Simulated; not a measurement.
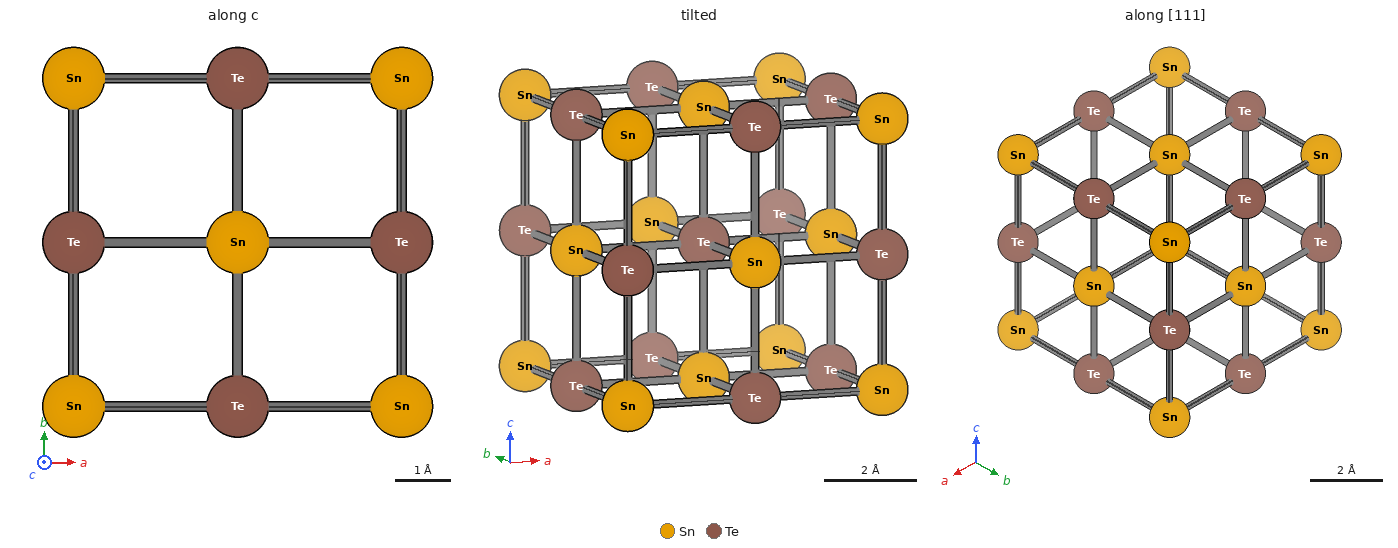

The image is a ball-and-stick drawing of a crystal, viewed along the c axis, slightly off an axis and along [111]. The parallelepiped is the conventional unit cell.

Which compound is drawn?

SnTe. The cell holds 4 Sn, 4 Te, counting shared atoms by their share.

Identify the space group.

Fm-3m (No. 225), with Sn on 4a and Te on 4b.

What is the coordination of Te?

Six Sn in an octahedral arrangement at about 3.0 Å.

The structure comes from a structure as deposited in the Crystallography Open Database. The cell was then strained or its atoms displaced on purpose. It was run through an electronic-structure code as a DFT input.

At this level of theory the cell isn't at rest (compressed, at 8 GPa), so its distances can differ from those at equilibrium, the more so the softer the solid.

The PBEsol single point behind this (2 atoms in its input) took 2.3 s on one thread of Intel Xeon 6975P-C (Granite Rapids), with a peak memory of 0.38 GiB. The host was shared, and the program was a development build.
